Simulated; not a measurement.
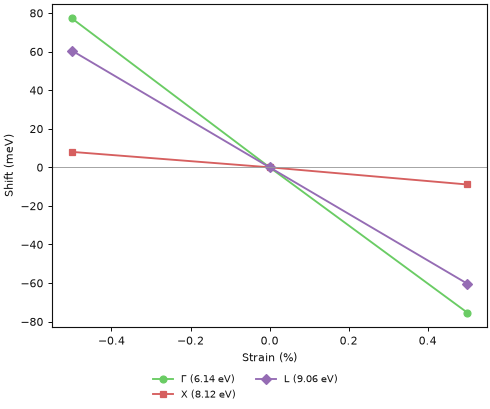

Shifts of the lowest conduction level at the points named, against the centre of the valence top at Γ (unstrained energies in the legend).

System: rocksalt KF, space group Fm-3m, 2 atoms in the primitive cell, in a cell relaxed beforehand; cubic a = 5.308 Å. Here all lengths are changed by ±0.5 %, and the atoms are carried along without relaxing. PBEsol, all-electron LAPW, no spin polarisation, no spin-orbit coupling, 8×8×8 k mesh, fixed occupations.

> How fast does each conduction level move?

For each 1 % of strain: −153 meV at Γ, −17 meV at X and −121 meV at L. Over dlnV = 3 % that gives deformation potentials of −5.1 eV at Γ, −0.6 eV at X and −4.0 eV at L, against the valence top.

LDA, GGA and most meta-GGA functionals understate gaps.

Time and hardware: 3 timed runs behind this (inputs of 2 atoms) needed 4.6 to 5.4 s of wall time each, on one thread of Intel Xeon Platinum 8488C (Sapphire Rapids). The hosts were shared, and the program was a development build.
